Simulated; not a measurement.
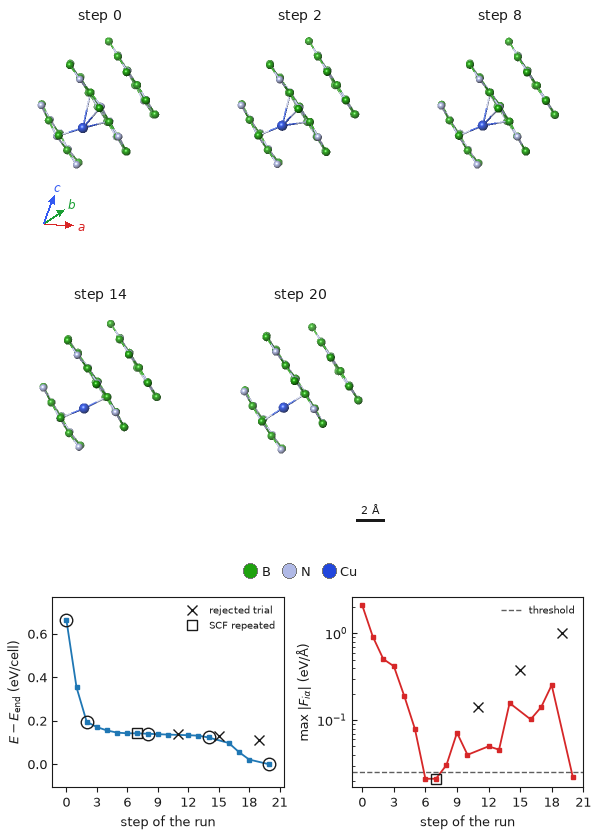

Frames of a relaxation of a defect cell of composition CuB₃₂N₃₂ (cell charge +1) (coarse preliminary run), marked on the history of the run. A ball-and-stick model of the atoms within 5.0 Å of the atom that moves most (axes of the cell of the calculation), seen from a free direction.

Case: Cu interstitial, charge +1, atoms relaxed at the host's cell.

Theory: DFT PBE+D3(BJ), scalar-relativistic, plane waves, PAW. (plane-wave cutoff 420 eV; k-point mesh 1 × 1 × 1; occupations gaussian; smearing width 0.01 eV; collinear spin; atoms relaxed in a fixed cell; force threshold 0.025 eV/Å; at most 45 steps)

Q: Describe the path.

A: After 16 accepted moves (20 points after the start) the energy has fallen by 0.665 eV per cell of the calculation. Largest force component: 2.1 eV/Å at the start, 0.022 eV/Å at the end. The line search rejected the trial steps at points 11, 15, 19 of the run, counted from 0. 1 step only repeated the SCF at the same geometry. The forces were under the threshold at step 6 (counted from 0), but the run went on from there. The largest moves, 0.67 Å, are those of B atoms. Largest moves by element: B 0.67 Å, N 0.66 Å, Cu 0.54 Å. The cell doesn't change. Near-neighbour distances that change, for instance: Cu–N 2.451 → 3.088 Å, Cu–N 2.764 → 3.106 Å, B–Cu 2.049 → 2.376 Å, Cu–N 2.194 → 1.903 Å. Bond angles that change, for instance: N–Cu–N 148.7° → 178.9°, B–N–Cu 112.5° → 88.6°, B–N–Cu 64.3° → 88.2°. The program noted that the starting moments weren't kept. Cost: 73 s on 4 threads of Intel(R) Xeon(R) 6975P-C (Granite Rapids), with other jobs on the host, peak memory 1.1 GiB. From step 0 to 2: the Cu atom moves most (0.20 Å), energy −0.469 eV per cell of the calculation. From step 2 to 8: the Cu atom moves most (0.33 Å), energy −55.0 meV per cell of the calculation. From step 8 to 14: B and Cu atoms move most (0.33 Å), energy −17.2 meV per cell of the calculation. From step 14 to 20: B and N atoms move most (0.32 Å), energy −0.124 eV per cell of the calculation.

Limits of the set-up: the cell is charged, on a uniform background, and energies carry no finite-size correction.
